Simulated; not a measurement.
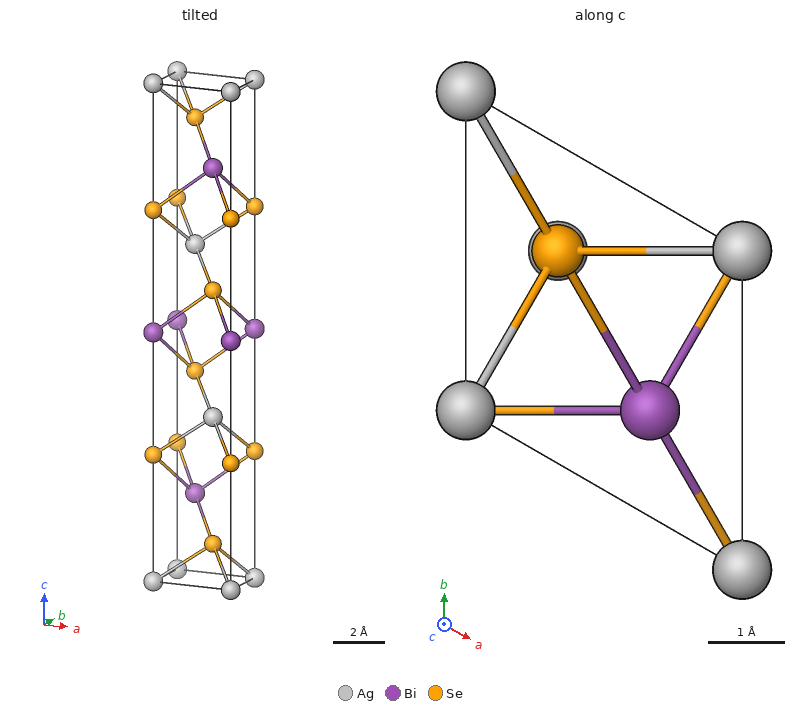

View slightly off an axis and along the c axis, drawn as a ball-and-stick model. The conventional unit cell is outlined; an atom on or near a face, edge or corner is repeated at each equivalent position. Cell: a = 4.20 Å, b = 4.20 Å, c = 19.86 Å, α = 90.00°, β = 90.00°, γ = 120.00°.

It goes back to a structure as deposited in the Crystallography Open Database. Earlier steps of the study may have refined or changed the cell and positions. The program was used for an electronic-structure calculation on it.

### Summary of the structure:

The compound is AgBiSe$_{2}$. The atoms follow space group R-3m (No. 166); the Bravais lattice is rhombohedral (trigonal R). It belongs to the family called α-NaFeO₂ type. Counting shared atoms by their share gives 3 Ag, 3 Bi, 6 Se, or 12 atoms. Around each Ag lie six Se in an octahedral arrangement at about 2.9 Å. The neighbours of Bi are six Se in an octahedral arrangement at about 3.0 Å. Se is coordinated by three Bi and three Ag in an octahedral arrangement (about 3.0 Å to Bi, 2.9 Å to Ag). The bonds build a three-dimensional framework.

Setup: DFT PBEsol, scalar-relativistic, plane waves, PAW; plane-wave cutoff 420 eV, k-points about 0.15 Å⁻¹ apart, Gaussian smearing of 0.01 eV, no spin polarisation.

### What is the electronic character?

A semiconductor at this level, with a gap of 0.10 eV, indirect.

### List the Bader charges.

Ag +0.31 e; Bi +0.99 e; Se -0.65 e.

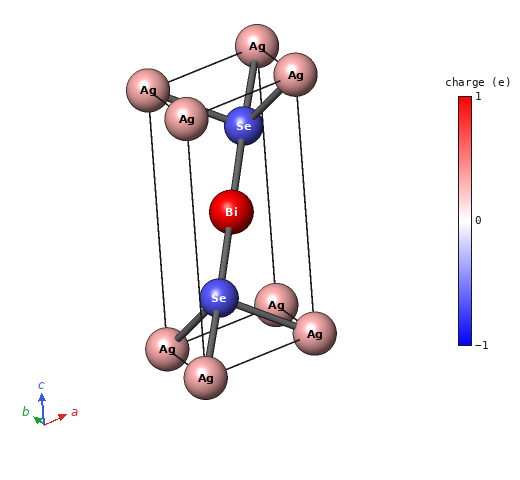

The atoms coloured by those charges. The run's cell of 4 atoms is drawn in a reduced setting, so axes and origin can differ from the first picture.

### Are forces and stress small enough to call this relaxed?

No. The largest force is 0.06 eV/Å, on Se. The pressure is -3.5 GPa, so the cell would contract.

Cost: the PBEsol single point behind this (4 atoms in its input) took 2 min on one thread (processor not recorded). The program was a development build.
